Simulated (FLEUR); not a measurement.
## CuI: 7 runs along one coordinate

System: CuI (P4/nmm, 4 atoms in the cell).
Method: Kohn-Sham DFT of a periodic cell, PBE, all-electron, no spin polarisation (FLEUR MaX-R8.1 (later development tree)).

The 7 runs differ only in the geometry, by an even scaling of the cell at fixed fractional positions. The structure derives from a Materials Project entry.

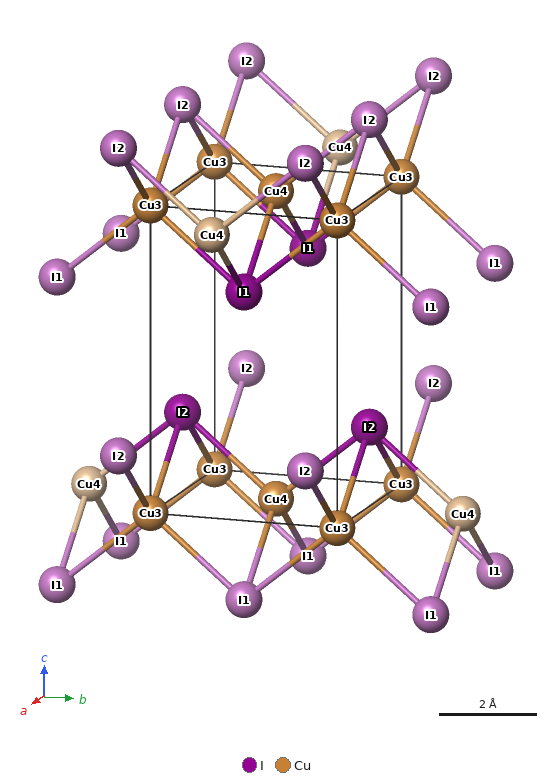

Figure 1. The structure of run 4 (ball-and-stick view of the cell of the calculation, seen slightly off an axis; neighbours outside the cell are drawn fainter; atoms are numbered from 1 in the order of the input).

**Input of run 4**
```
<?xml version="1.0" encoding="UTF-8" standalone="no"?>
<fleurInput fleurInputVersion="0.39">
   <comment>
      CuI                                                                                                 
   </comment>
   <calculationSetup>
      <cutoffs Kmax="3.94" Gmax="12.2" GmaxXC="12.2" numbands="0"/>
      <scfLoop itmax="60" minDistance="0.00001" maxIterBroyd="15" imix="Anderson" alpha="0.05" precondParam="0.0" spinf="2.0" sdNocoIR="T"/>
      <coreElectrons ctail="T" frcor="F" kcrel="0" coretail_lmax="0"/>
      <xcFunctional name="pbe" relativisticCorrections="F"/>
      <magnetism jspins="1"/>
      <soc l_soc="F" theta="0.0" phi="0.0" spav="F"/>
      <expertModes spex="0" secvar="F"/>
      <geometryOptimization l_f="T" forcealpha="1.0" forcemix="BFGS" epsdisp="0.0005" epsforce="0.0002"/>
      <ldaU l_linMix="F" mixParam="0.05" spinf="1.0"/>
   </calculationSetup>
   <cell>
      <bzIntegration valenceElectrons="84.0" mode="hist" fermiSmearingEnergy="0.00183747">
         <kPointListSelection listName="default-1"/>
         <!-- k-points included here -->
         <xi:include xmlns:xi="http://www.w3.org/2001/XInclude" href="kpts.xml"> </xi:include>
      </bzIntegration>
      <!-- symmetry operations included here -->
      <xi:include xmlns:xi="http://www.w3.org/2001/XInclude" href="sym.xml"> </xi:include>
      <bulkLattice scale="1.0">
         <bravaisMatrix>
            <row-1>    7.7293505949823853     0.0000000000000000     0.0000000000000000</row-1>
            <row-2>    0.0000000000000000     7.7293505949823853     0.0000000000000000</row-2>
            <row-3>    0.0000000000000000     0.0000000000000000    12.3804614124087102</row-3>
         </bravaisMatrix>
      </bulkLattice>
   </cell>
   <atomSpecies>
      <species name="Iodine (I)" element="I" atomicNumber="53">
         <mtSphere radius="2.31" gridPoints="787" logIncrement="0.016"/>
         <atomicCutoffs lmax="10" lnonsphr="8"/>
         <electronConfig flipSpins="F">
            <coreConfig>(1s1/2) (2s1/2) (2p1/2) (2p3/2) (3s1/2) (3p1/2) (3p3/2) (4s1/2) (3d3/2) (3d5/2)</coreConfig>
            <valenceConfig>(4p1/2) (4p3/2) (5s1/2) (4d3/2) (4d5/2) (5p1/2) (5p3/2)</valenceConfig>
            <stateOccupation state="(5p1/2)" spinUp="0.833333" spinDown="0.833333"/>
            <stateOccupation state="(5p3/2)" spinUp="1.666667" spinDown="1.666667"/>
         </electronConfig>
         <energyParameters s="5" p="5" d="5" f="4"/>
         <lo type="SCLO" l="1" n="4" eDeriv="0"/>
         <lo type="SCLO" l="1" n="4" eDeriv="1"/>
         <lo type="SCLO" l="2" n="4" eDeriv="0"/>
         <lo type="SCLO" l="2" n="4" eDeriv="1"/>
         <lo type="SCLO" l="0" n="5" eDeriv="2"/>
         <lo type="SCLO" l="3" n="4" eDeriv="2"/>
      </species>
      <species name="Copper (Cu)" element="Cu" atomicNumber="29">
         <mtSphere radius="2.18" gridPoints="745" logIncrement="0.016"/>
         <atomicCutoffs lmax="9" lnonsphr="7"/>
         <electronConfig flipSpins="F">
            <coreConfig>(1s1/2) (2s1/2) (2p1/2) (2p3/2)</coreConfig>
            <valenceConfig>(3s1/2) (3p1/2) (3p3/2) (4s1/2) (3d3/2) (3d5/2)</valenceConfig>
            <stateOccupation state="(4s1/2)" spinUp="0.500000" spinDown="0.500000"/>
         </electronConfig>
         <energyParameters s="4" p="4" d="3" f="4"/>
         <lo type="SCLO" l="0" n="3" eDeriv="0"/>
         <lo type="SCLO" l="1" n="3" eDeriv="0"/>
         <lo type="SCLO" l="1" n="3" eDeriv="1"/>
         <lo type="SCLO" l="2" n="3" eDeriv="2"/>
         <lo type="SCLO" l="3" n="4" eDeriv="2"/>
      </species>
   </atomSpecies>
   <atomGroups>
      <atomGroup species="Iodine (I)">
         <relPos label="                   1">-1.000/4.000 1.000/4.000 -.2569656400</relPos>
         <relPos label="                   2">1.000/4.000 -1.000/4.000 .2569656400</relPos>
         <force calculate="T" relaxXYZ="TTT"/>
      </atomGroup>
      <atomGroup species="Copper (Cu)">
         <relPos label="                   3">-1.000/4.000 -1.000/4.000 .0000000000</relPos>
         <relPos label="                   4">1.000/4.000 1.000/4.000 .0000000000</relPos>
         <force calculate="T" relaxXYZ="TTT"/>
      </atomGroup>
   </atomGroups>
   <output dos="F" band="F" slice="F">
      <checks vchk="F" cdinf="F"/>
      <bandDOS minEnergy="-.5*Htr" maxEnergy="0.5*Htr" sigma="0.015" storeEVData="T"/>
      <vacuumDOS vacdos="F" integ="F" star="F" nstars="0" locx1="0.0" locy1="0.0" locx2="0.0" locy2="0.0" nstm="0" tworkf="0.0"/>
      <unfoldingBand unfoldBand="F" supercellX="1" supercellY="1" supercellZ="1"/>
      <plotting iplot="0" polar="F">
         <plot TwoD="T" vec1="  1.0  0.0  0.0" vec2="  0.0  1.0  0.0" vec3="  0.0  0.0  1.0" zero="  0.0  0.0  0.0" file="plot"/>
      </plotting>
      <chargeDensitySlicing numkpt="0" minEigenval="0.0" maxEigenval="0.0" nnne="0" pallst="F"/>
      <specialOutput eonly="F"/>
      <moessbauerParams electricFieldGradient="T" isomerShift="T" coreHyperfine="T" valenceHyperfine="T"/>
      <magneticCircularDichroism mcd="F" energyLo="-10.0" energyUp="0.0"/>
   </output>
  <!-- We include the file relax.xml here to enable relaxations (see documentation) -->
  <xi:include xmlns:xi="http://www.w3.org/2001/XInclude" href="relax.xml"> <xi:fallback/> </xi:include>
</fleurInput>
```

Command:
```bash
inpgen -f crystal.txt -profile fastHighL; fleur_MPI
```

Run 2 has the same physical settings and fractional positions; its lattice vectors (Å) are:
```
   4.034916    0.000000    0.000000
   0.000000    4.034916    0.000000
   0.000000    0.000000    6.462914
```

**Results, with one run withheld**

| run | volume per atom (Å³) | free energy per atom, from the lowest run given (meV) | gap on the mesh (eV) |
| --- | --- | --- | --- |
| 1 | 25.757 | 32.12 | 1.71 |
| 2 | 26.305 | ? | ? |
| 3 | 26.853 | 8.67 | 1.63 |
| 4 | 27.401 | 3.11 | 1.60 |
| 5 | 27.949 | 0.00 | 1.56 |
| 6 | 28.497 | 0.06 | 1.53 |
| 7 | 29.045 | 2.65 | 1.50 |

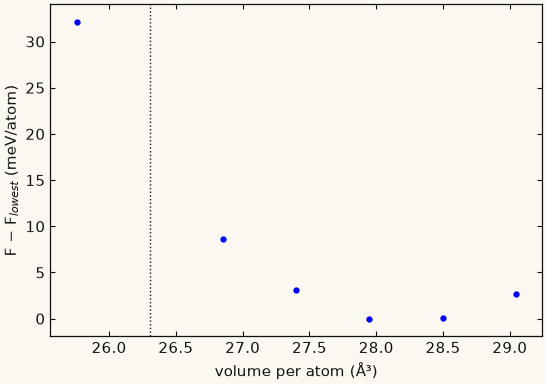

Figure 2. Free energy per atom of the runs given; the dotted line marks run 2.

Fit the runs given and predict run 2.

A cubic polynomial in V^(−2/3) (the Birch–Murnaghan form), fitted to the 6 runs given, misses them by at most 0.25 meV per atom. With x = V^(−2/3) − 0.10963 Å⁻², it reads F = 1.8168 + 2373.6 x + 6.9993e+05 x² + 5.2001e+06 x³ (meV per atom). At run 2 it gives 18.40 meV per atom, and the run itself gives 18.02. The fit has its minimum at 28.214 Å³ per atom, where V d²F/dV² gives 39.5 GPa. Cell shape and fractional positions are held, so this is the stiffness under even scaling; the relaxed bulk modulus wasn't computed and can be far lower in a crystal of layers, chains or molecules like this one. The gap on the mesh goes, without turning, from 1.71 eV in run 1 to 1.50 eV in run 7; run 2 has 1.67 eV. These are gaps of this functional on this mesh, which can miss the band edges; they aren't the measured gap.

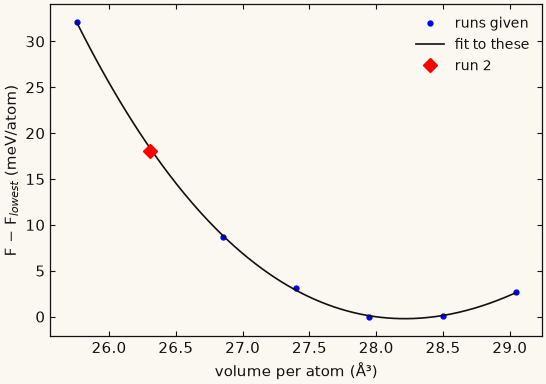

Figure 3. The fit and the withheld run.

**Output (run 2)**
```
Welcome to FLEUR        (www.flapw.de)
      MaX-Release 8.1          (www.max-centre.eu)

 ========== k-point set info ==========
 Selected k-point list: default-1
 k-point list type: mesh
 7 x 7 x 4
 Number of k points: 30

 ------------Calculation Setup---------------------------
 Number of MPI-tasks      :            1
 Number of PE/node        :            1
 Number of OMP-threads    :            1
 Most efficient MPI parallelization for:
           1           2           3           5           6          10          15          30
 Additional eigenvalue parallelization possible
 Number of basis functions:          912
 Approximate size of matrices (H+S) per k-point:         0.012 GB
 --------------------------------------------------------

 Iteration:     1   Distance:      10.90347347 me/bohr^3

 Iteration:     2   Distance:       8.16159405 me/bohr^3

 Iteration:     3   Distance:       4.33326363 me/bohr^3

 Iteration:     4   Distance:       4.27390215 me/bohr^3

 Iteration:     5   Distance:       1.80852631 me/bohr^3

 Iteration:     6   Distance:       0.94003084 me/bohr^3

 Iteration:     7   Distance:       1.16721041 me/bohr^3

 Iteration:     8   Distance:       0.08104772 me/bohr^3

 Iteration:     9   Distance:       0.07257276 me/bohr^3

 Iteration:    10   Distance:       0.03799483 me/bohr^3

 Iteration:    11   Distance:       0.01899662 me/bohr^3

 Iteration:    12   Distance:       0.00662203 me/bohr^3

 Iteration:    13   Distance:       0.00141117 me/bohr^3

 Iteration:    14   Distance:       0.00043062 me/bohr^3

 Iteration:    15   Distance:       0.00057527 me/bohr^3

 Iteration:    16   Distance:       0.00040707 me/bohr^3

 Iteration:    17   Distance:       0.00011088 me/bohr^3

 Iteration:    18   Distance:       0.00003090 me/bohr^3

 Iteration:    19   Distance:       0.00000963 me/bohr^3

 ********************************************************************
 Run finished successfully
 Stop message:
   all done
 ********************************************************************
```

Wall-clock times with 4 atoms in the input: PBE equation of state (6 runs), 2.8 to 3.3 min each; PBE single point, 4.5 min. They ran on one thread of Arm Neoverse V1. This isn't a like-for-like benchmark. The hosts were shared with other jobs, which can slow a run.
